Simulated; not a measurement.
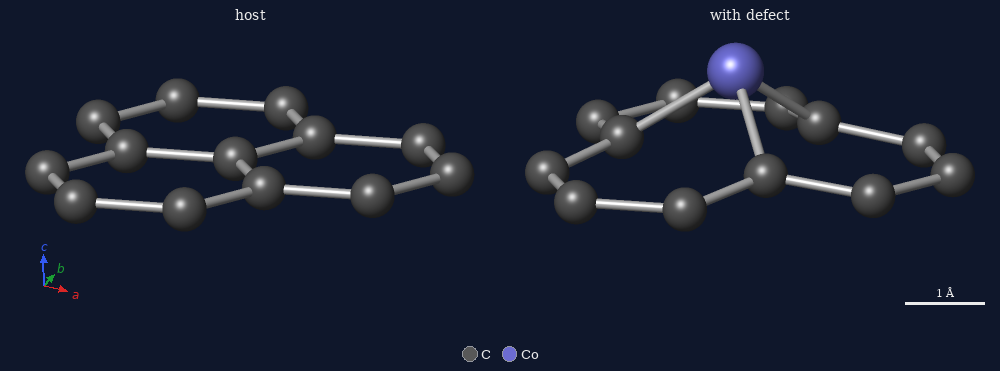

Left: perfect C. Right: the same region with one point defect, after relaxing the atoms in a supercell of 36 sites. The picture is a ball-and-stick view of the atoms within 3.3 Å of one point, seen slightly off an axis.

Computed with DFT PBE+D3(BJ), scalar-relativistic, plane waves, PAW. Settings: plane-wave cutoff 420 eV; k-point mesh 3 × 3 × 3; occupations gaussian; smearing width 0.01 eV; collinear spin. The cell is small and the k-mesh coarse, so the numbers are rough. The axes drawn are those of the host's conventional cell.

> What kind of defect was made?

A carbon atom is replaced by cobalt.

The charge state of the cell is 0.

> How does the lattice respond?

In the host the C atom has 3 C at 1.42 Å; the Co atom ends with 4 C at 1.78 to 2.14 Å. Of the host's atoms, a carbon atom moves furthest from its site, by 0.20 Å. The Co atom itself moves 1.15 Å from where it was put. Relaxing the atoms from the host's sites lowers the energy by 8.81 eV. At a tolerance of 0.02 Å the relaxed supercell has space group Cm.

Wall times with 36 atoms in the input, where recorded: PBE+D3(BJ) single point, 6.6 s on 4 threads of Intel Xeon Platinum 8488C (Sapphire Rapids); PBE+D3(BJ) relaxation, 21 min on 4 threads of Arm Neoverse N1. The times give a sense of scale, and aren't a controlled comparison. The machines were shared with other jobs. The program was a development build.
